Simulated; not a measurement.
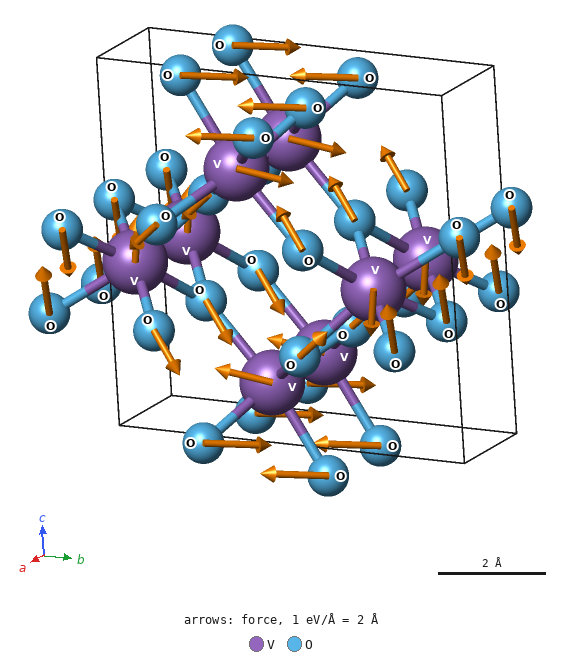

Starting geometry of solid VO2 (set up in P-1) with the computed forces as orange arrows. Style: ball-and-stick. Shown: the cell of the calculation, repeated 2 × 1 × 1 with one cell outlined, slightly off an axis.

The run lets cell and atoms move.

These are results of Kohn-Sham DFT of a periodic cell, PBE, built-in PAW, not measurements.

Input
```yaml
crystal:
  lattice:
    - [2.9329758316, 0.0, 0.0]
    - [1.1360450753, 7.2714389683, 0.0]
    - [1.2852847773, -0.0014234636, 7.3028941829]
  atoms:
    - { symbol: V, position: [0.332901, 0.818868, 0.481425], spin: 2.0 }
    - { symbol: V, position: [0.826388, 0.518521, 0.819471], spin: 2.0 }
    - { symbol: V, position: [0.173612, 0.481479, 0.180529], spin: 2.0 }
    - { symbol: V, position: [0.667099, 0.181132, 0.518575], spin: 2.0 }
    - { symbol: O, position: [0.214812, 0.63417, 0.94617] }
    - { symbol: O, position: [0.824, 0.946111, 0.366333] }
    - { symbol: O, position: [0.785188, 0.36583, 0.05383] }
    - { symbol: O, position: [0.176, 0.053889, 0.633667] }
    - { symbol: O, position: [0.130016, 0.296224, 0.380501] }
    - { symbol: O, position: [0.518604, 0.621017, 0.293706] }
    - { symbol: O, position: [0.481396, 0.378983, 0.706294] }
    - { symbol: O, position: [0.869984, 0.703776, 0.619499] }
hamiltonian:
  xc: pbe
  pseudopotentials: { kind: paw }
magnetization:
  spin_polarized: true
kpoints:
  mp_grid: { grid: [9, 4, 4] }
scf:
  occupations: { method: fermi_dirac, width: 0.05 }
output:
  forces: true
  stress: true
  write_density: true
  write_potential: true
  elf: true
  volumetric_format: npy
relax:
  f_tol: 0.01
  max_steps: 40
  cell: { stress_tol: 0.05 }
```

Launched with:
```bash
dft run input.yaml --threads 4 --pin off --max-ram 11264MiB --backend cpu --events-out ev --progress --plain --runs-dir out
```

What follows when this structure is relaxed?

Answer. It isn't relaxed: the largest force vector, on O atoms, is 0.68 eV/Å. The final displacements follow the starting forces only in part (cosine between the two patterns 0.36). The largest moves relative to the cell, 0.16 Å, are those of V atoms. By element the largest moves are V 0.16 Å, O 0.09 Å. Cell: a 2.933 → 2.847 Å (−2.9 %), b 7.360 → 7.295 Å (−0.9 %), c 7.415 → 7.296 Å (−1.6 %), α 88.5° → 87.8°, β 80.0° → 78.7°, γ 81.1° → 78.8°. Volume −6.4 %. Some distances before and after: O–V 1.989 → 1.837 Å, O–V 1.854 → 1.982 Å, O–V 2.085 → 1.982 Å, V–V 2.933 → 2.847 Å. Among the angles between lasting bonds that change: O–V–O 169.2° → 177.9°, O–V–O 174.8° → 166.5°, O–V–O 91.0° → 99.2°. The space group (tolerance 0.01 Å) goes from P-1 (No. 2) to I4/m (No. 87). After 9 accepted moves (11 points after the start) the energy has fallen by 49.0 meV per atom. Largest force component: 0.54 eV/Å at the start, 0.0057 eV/Å at the end. Pressure: −7.00 GPa at the start and 0.01 GPa at the end. At 2 points the geometry stayed and the basis and grid were re-selected for the new cell (energy shift of 2.1 meV per atom at most each time).

Run time: the PBE cell relaxation behind this (12 atoms in its input) took 13 min (wall time) on 4 threads of Intel Xeon at 2.5 GHz (Skylake/Cascade Lake), with a peak memory of 1.4 GiB. The host was shared, and the program was a development build.
